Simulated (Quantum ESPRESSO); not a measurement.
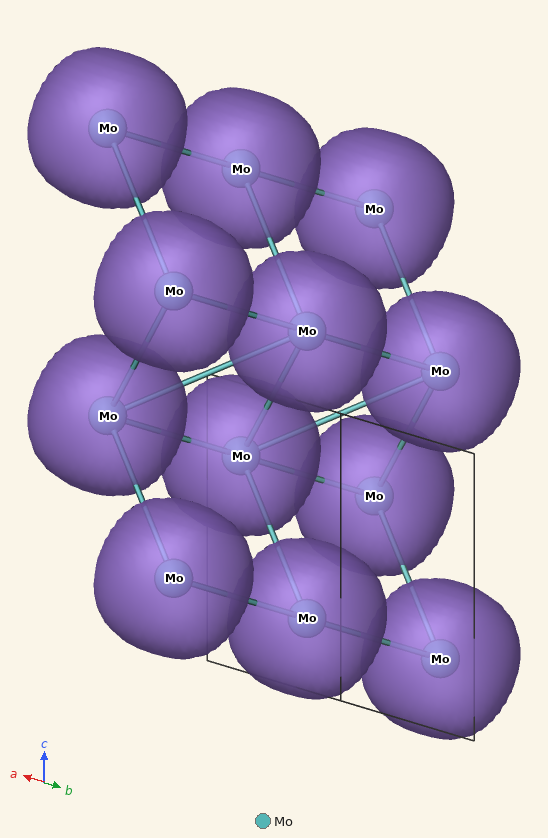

Mo. Isosurface of the valence electron density at 0.6 e/Å³ (purple), seen along [110]. Sticks mark near contacts.

Space group P-1; a cell that goes back to a database of computed crystals (as listed there, or changed since), not necessarily the ambient phase.

Method: Kohn-Sham DFT of a periodic cell, PBE, SSSP 1.3 efficiency PBE in Quantum ESPRESSO 7.5.

```yaml
crystal:
  lattice:
    - [-2.75150, 0.02628, 0.00277]
    - [-1.35041, -2.34757, -2.54030]
    - [-1.35558, -2.39260, 2.58482]
  atoms:
    - { symbol: Mo, position: [0.00361, 0.75128, 0.25144] }
    - { symbol: Mo, position: [0.99639, 0.24872, 0.74856] }
```

Q: How is the density connected at this value?

A: At this value the density breaks into separate islands; it holds about 75 % of the electrons treated as valence. It bridges none of the near contacts. It is pinched off along the sampled Mo–Mo (2.56 Å), Mo–Mo (2.70 Å) and Mo–Mo (2.75 Å) contacts. On the grid the lowest density along these lines, outside the cores, is 0.51 e/Å³ (Mo–Mo, 2.56 Å), 0.4 e/Å³ (Mo–Mo, 2.70 Å) and 0.37 e/Å³ (Mo–Mo, 2.75 Å).

The PBE single point behind this (2 atoms in its input) took 68 s of wall time on one thread of Intel Xeon 6975P-C (Granite Rapids). The host was shared, so the time is rough.
